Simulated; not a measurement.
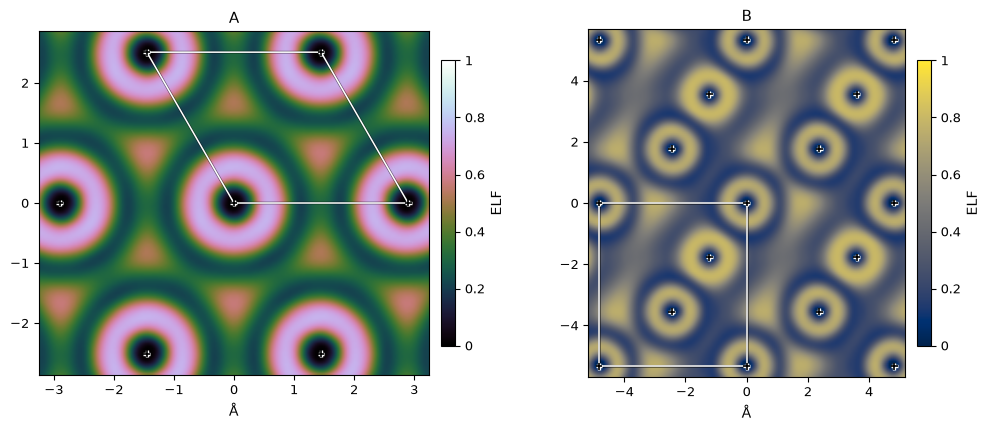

The electron localisation function of 2 systems, each on a plane through atoms (crosses mark nuclei in the plane).

Computed with an electronic-structure code, DFT PBEsol, scalar-relativistic, plane waves, PAW.

System 1: Ta$_{2}$N, the (110) plane of the conventional cell. Space group P-3m1; computed without spin polarisation.

```yaml
crystal:
  lattice:
    - [3.07821, 0.00000, 0.00000]
    - [-1.53910, 2.66580, 0.00000]
    - [0.00000, 0.00000, 4.82457]
  atoms:
    - { symbol: Ta, position: [0.33333, 0.66667, 0.25377] }
    - { symbol: Ta, position: [0.66667, 0.33333, 0.74623] }
    - { symbol: N, position: [0.00000, 0.00000, 0.00000] }
```

System 2: Ta, the (001) plane of the conventional cell. Space group P6₃/mmc; a cell that goes back to a database of computed crystals (as listed there, or changed since), not necessarily the ambient phase; computed pressure about −7 GPa in this cell.

```
Ta
1.0
     2.90037    0.00000    0.00000
    -1.45019    2.51180    0.00000
     0.00000    0.00000    5.16627
Ta
2
Direct
  0.66667 0.33333 0.75000
  0.33333 0.66667 0.25000
```

Q: Match each panel to its system.

A: Panel A is system 2, Ta: the plane holds Ta. Ta–Ta (2.90 Å): the ELF is about 0.30 at the midpoint. Panel B is system 1, Ta$_{2}$N: the plane holds Ta and N. Ta–N (2.16 Å): the ELF peaks at about 0.80 in the valence shell of N, 0.6 Å from its nucleus, and drops to about 0.20 between the two atoms (no localised pair shows between them).

Wall times: PBEsol single point (2 atoms), 6.6 s on one thread of Intel Xeon at 2.7 GHz; PBEsol cell relaxation (3 atoms), 88 s on one thread of Arm Neoverse V2. Launch command: `dft run input.yaml --threads 1 --pin off --max-ram 2560MiB --backend cpu --events-out ev --progress --plain --runs-dir out`. The times give a sense of scale, and aren't a controlled comparison. The hosts were shared, so the times are rough. The program was a development build.
